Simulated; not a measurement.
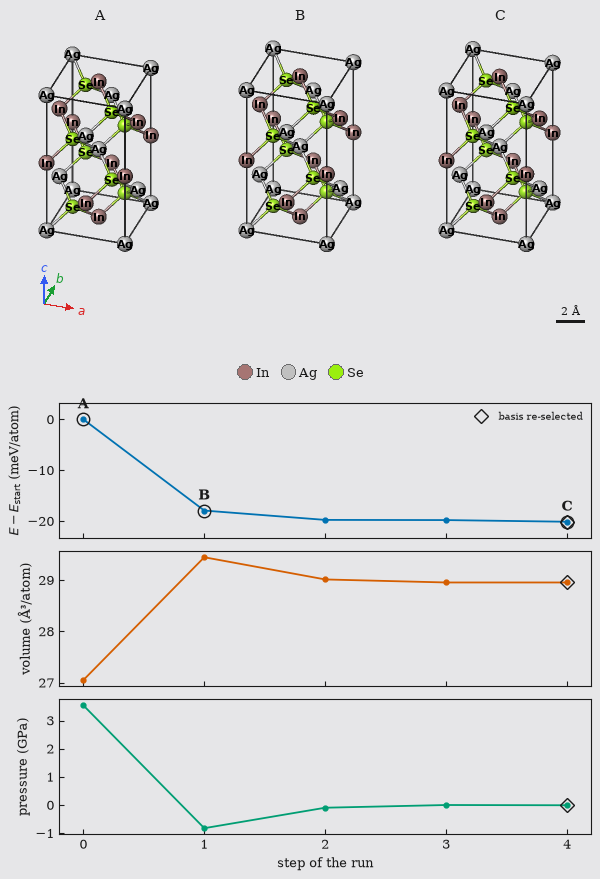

Frames of a relaxation of crystalline InAgSe$_{2}$ (built on the database type), marked on the history of the run. Style: ball-and-stick. Shown: the conventional cell (2 times the calculation's cell), from a free direction. Lengths and directions refer to the drawn axes.

Case: structure reported for this formula (I-42d, No. 122).

These are results of DFT PBE, scalar-relativistic, plane waves, PAW, not measurements.

The input:
```yaml
crystal:
  lattice:
    - [-3.045, 3.045, 5.835]
    - [3.045, -3.045, 5.835]
    - [3.045, 3.045, -5.835]
  atoms:
    - { symbol: In, position: [0.5, 0.5, 0.0] }
    - { symbol: In, position: [0.25, 0.75, 0.5] }
    - { symbol: Ag, position: [0.0, 0.0, 0.0] }
    - { symbol: Ag, position: [0.75, 0.25, 0.5] }
    - { symbol: Se, position: [0.375, 0.375, 0.5] }
    - { symbol: Se, position: [0.625, 0.125, 0.0] }
    - { symbol: Se, position: [0.875, 0.875, 0.5] }
    - { symbol: Se, position: [0.125, 0.625, 0.0] }
basis:
  ecutwfc: 420
kpoints:
  mp_grid: { grid: [8, 8, 8] }
hamiltonian:
  xc: pbe
scf:
  occupations: { method: gaussian, width: 0.01 }
output:
  forces: true
  stress: true
  eigenvalues: true
relax:
  adjacent_minimum: "off"
  f_tol: 0.01
  max_steps: 80
  cell: { stress_tol: 0.05 }
```

Run as
```bash
dft run input.yaml --threads 1 --pin off --max-ram 2560MiB --backend cpu --events-out ev --progress --plain --runs-dir out
```

> Describe the path.

After 3 accepted moves (4 points after the start) the energy has fallen by 20.1 meV per atom. The largest force component goes from 0.058 to 0.0021 eV/Å. Pressure: 3.54 GPa at the start and −0.01 GPa at the end. The SCF was repeated once at an unchanged geometry on a basis and grid sized afresh for the cell, which shifted the energy by 0.3 meV per atom at most. The largest moves relative to the cell, 0.024 Å, are those of Se5, Se6, Se7 and Se8. Se8 goes along +b. In and Ag stay in place. Cell: a = b 6.090 → 6.196 Å (+1.7 %), c 11.670 → 12.067 Å (+3.4 %). Volume +7.0 %. Near-neighbour distances that change, for instance: Ag3–Se5 2.601 → 2.674 Å, In1–Se5 2.601 → 2.646 Å. The space group stays I-42d (No. 122). Cost: 10 min on 1 thread of Arm Neoverse V1 (shared host), peak memory 1 GiB. Energy changes below include the shifts from bases selected anew. From step 0 to 1: volume +8.9 %, energy −17.9 meV per atom. From step 1 to 4: volume −1.7 %, energy −2.2 meV per atom.

| step | E − E(0), meV/atom | largest force component, eV/Å | pressure, GPa | volume, Å³/atom | note |
| --- | --- | --- | --- | --- | --- |
| 0 | 0.00 | 0.0576 | 3.54 | 27.051 |  |
| 1 | -17.92 | 0.1258 | -0.82 | 29.447 |  |
| 2 | -19.76 | 0.0051 | -0.10 | 29.014 |  |
| 3 | -19.79 | 0.0023 | 0.00 | 28.955 |  |
| 4 | -20.12 | 0.0021 | -0.01 | 28.955 | same geometry, new basis |
